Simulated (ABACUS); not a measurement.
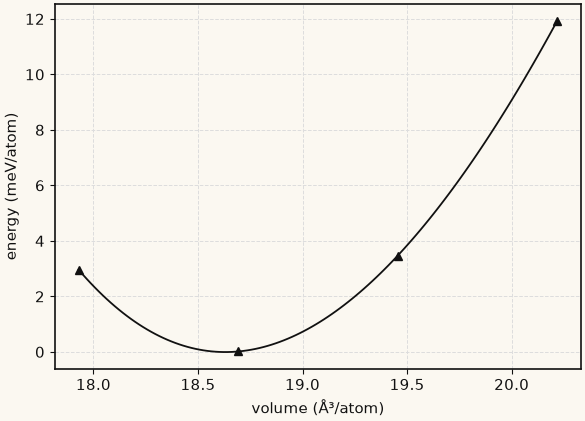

The figure shows the energy against volume.

Method: DFT in plane waves or numerical atomic orbitals with pseudopotentials, no spin polarisation; energies at scaled volumes of the given cell, shape and fractions fixed, counted from the fit's minimum, third-order Birch-Murnaghan fit (ABACUS 3.10.1). Level: PBEsol.

Q: For which of these solids was it computed?
A. BN, P6_3mc (No. 186)
B. HgS, P3_221 (No. 154)
C. KF, Fm-3m (No. 225)
D. GaN, F-43m (No. 216)

A: C, KF: energy from 0.02 meV/atom to 11.93 meV/atom, V0 18.63 Å³/atom, B0 33.3 GPa. The others give: GaN, energy from 2.20 meV/atom to 28.07 meV/atom, V0 11.46 Å³/atom, B0 186 GPa; BN, energy from 0.26 meV/atom to 35.70 meV/atom, V0 5.885 Å³/atom, B0 385 GPa; HgS, energy from 0.82 meV/atom to 24.60 meV/atom, V0 23.71 Å³/atom, B0 65.9 GPa.

For BN, limits of the calculation: the atomic fractions, and in a volume scan the shape, are frozen while scaling, which makes layered, chain and framework solids too stiff.

For HgS, limits of the calculation: spin-orbit coupling left out, heavy elements; the atomic fractions, and in a volume scan the shape, are frozen while scaling, which makes layered, chain and framework solids too stiff.

Time and hardware: 23 timed runs behind this (PBEsol equation of state; inputs of 2 to 6 atoms) took 2 s to 5.8 min of wall time each (median 15 s), on 4 MPI ranks of various Intel Xeon processors. Launch command: `OMP_NUM_THREADS=1 mpirun -np 4 abacus > log`. The hosts were shared with other jobs.
